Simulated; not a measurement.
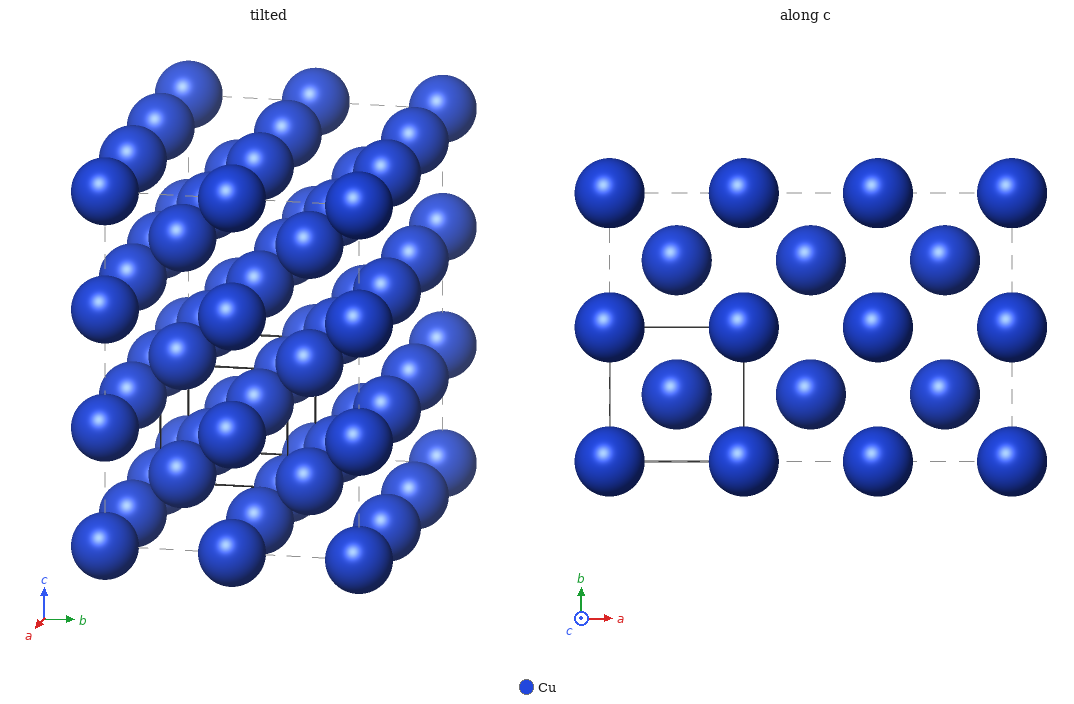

Spheres-only model, viewed slightly off an axis and along the c axis. One conventional unit cell is drawn solid; the view covers 3×2×3 cells.

What is this?

The element is copper. The structure has I4/mmm (No. 139) symmetry and a body-centred tetragonal lattice. The cell holds two atoms.

The structure was taken from a structure listed in the Materials Project. The final geometry of a relaxation with the program, DFT LDA, scalar-relativistic, plane waves, PAW is shown.

A run of the LDA cell relaxation behind this took 40 s (wall time) on one thread of Intel Xeon Platinum 8488C (Sapphire Rapids), with a peak memory of 0.47 GiB. The host was shared with other jobs. The program was a development build.
